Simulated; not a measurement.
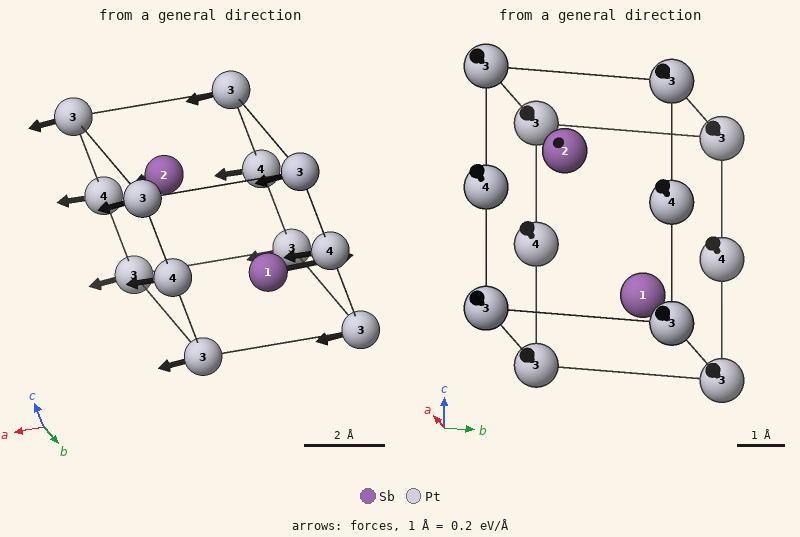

We look at a spheres-only model of the crystal from two general directions. The simulation cell is outlined; an atom on or near a face, edge or corner is repeated at each equivalent position. The arrows are the computed forces on the atoms.

System: SbPt. Run with DFT PBEsol, scalar-relativistic, plane waves, PAW and these settings: a 420 eV plane-wave basis, k-grid 12×12×8, Gaussian smearing of 0.1 eV, no spin polarisation.

### Judging by the arrows, is the geometry relaxed?

No. The atoms still feel forces of up to about 0.36 eV/Å, far above a usual threshold of 0.01 to 0.03 eV/Å.

### Which atom is furthest from force balance?

Sb1, about 0.36 eV/Å.

Its origin is a structure as deposited in the Crystallography Open Database. The cell was then strained or its atoms displaced on purpose. The program was used for an electronic-structure calculation on it.

Cost: the PBEsol single point behind this (4 atoms in its input) took 93 s of wall time on one thread (processor not recorded). The program was a development build.
